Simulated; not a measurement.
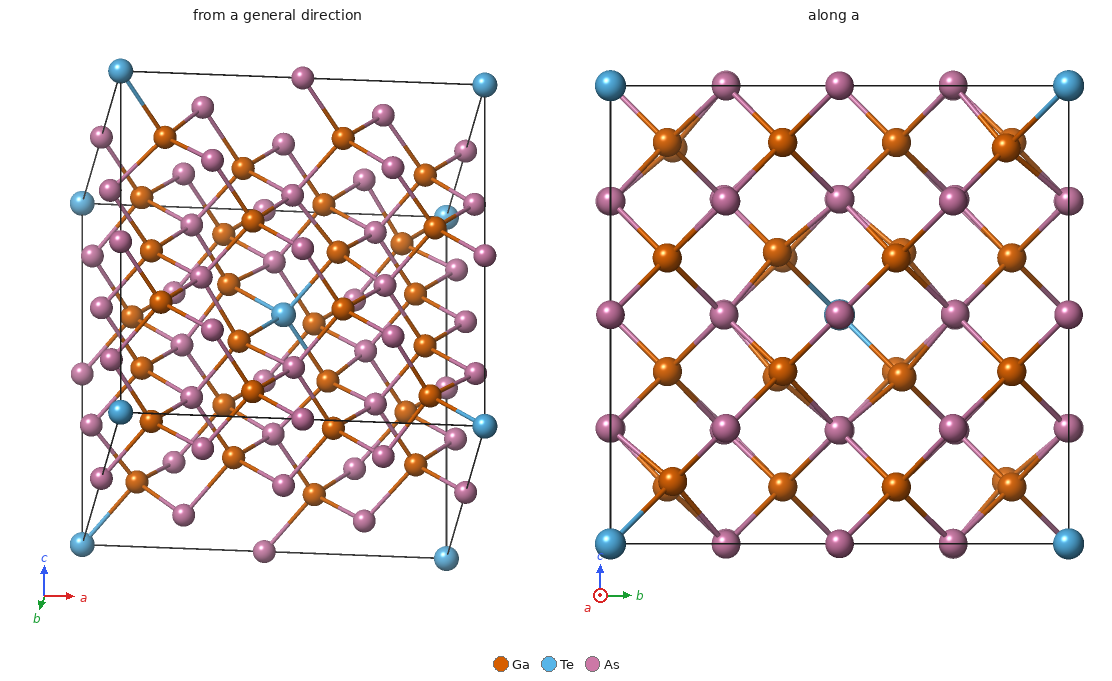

Shown here is a ball-and-stick view of the crystal, taken from a general direction and along the a axis. The box is the drawn cell (a repeat of the simulation cell); atoms on or close to its faces, edges and corners are drawn wherever they repeat.

The cell measures a = 11.21 Å, b = 11.21 Å, c = 11.21 Å, α = 90.00°, β = 90.00°, γ = 90.00°.

The bonds drawn are As–Ga up to 3.03 Å, Ga–Te up to 3.33 Å (cut-off distances).

The composition is Ga16TeAs15.

### What is the coordination of Te?

Each Te has four Ga in a tetrahedral arrangement at about 2.6 Å.

### What is As bonded to?

Four Ga in a tetrahedral arrangement at about 2.4 Å.

### Is the bonded network molecular, chain-like, layered or three-dimensional?

The bonds build a three-dimensional framework.

Provenance: a structure listed in the Materials Project, repeated into a supercell with a point defect put in. The atoms were relaxed in a fixed cell with DFT LDA, scalar-relativistic, plane waves, PAW.

Timing: the LDA relaxation behind this (32 atoms in its input) needed 25 min of wall time on 4 threads of Intel Xeon at 2.7 GHz, with a peak memory of 5.8 GiB. The host was shared, and the program was a development build.
